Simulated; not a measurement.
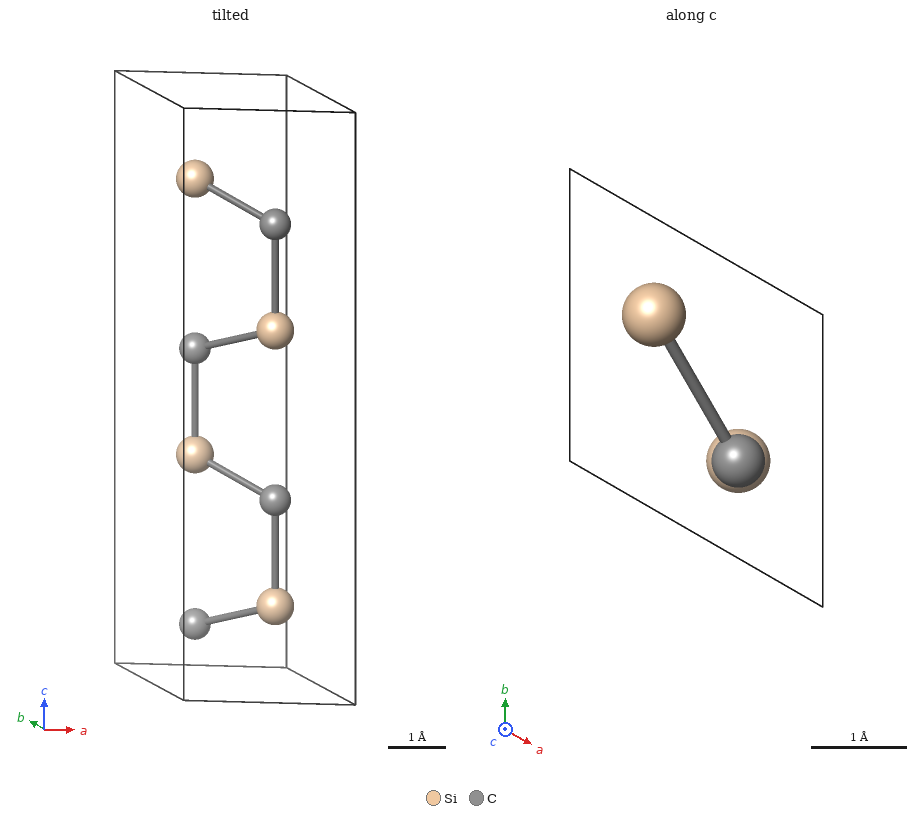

We look at a ball-and-stick model of the crystal slightly off an axis and along the c axis. Lines trace the edges of the conventional unit cell.

SiC, space group P3m1 (No. 156), a = 3.08 Å, b = 3.08 Å, c = 10.85 Å, α = 90.00°, β = 90.00°, γ = 120.00°.

Electronic-structure method: DFT PBE, scalar-relativistic, plane waves, PAW. Parameters: a kinetic-energy cutoff of 420 eV, k-points about 0.24 Å⁻¹ apart, Gaussian smearing of 0.05 eV, no spin polarisation.

### Does it come out as a metal, or with a gap?

A semiconductor at this level, with a gap of 1.58 eV on the k-mesh (the true edges may lie between mesh points, so the gap can be somewhat smaller).

### How far is the cell from zero pressure?

The computed pressure is -0.8 GPa (stretched: it would shrink). The stress isn't hydrostatic: its largest component is 11.8 GPa in size.

The cell started as a structure as deposited in the Crystallography Open Database. The crystal was then opened or pressed together across a cut. It was run through an electronic-structure code as a DFT input.

At this level of theory the run's own cell isn't at rest (forces up to 2.3 eV/Å), so its distances can differ from those at equilibrium, the more so the softer the solid.

Run time: the PBE single point behind this (8 atoms in its input) took 3.5 s on 2 threads of Intel Xeon Platinum 8259CL (Skylake/Cascade Lake), with a peak memory of 0.41 GiB. Launch command: `dft run input.yaml --threads 2 --pin off --max-ram 5120MiB --backend cpu --events-out ev --progress --plain --runs-dir out`. The host was shared, and the program was a development build.
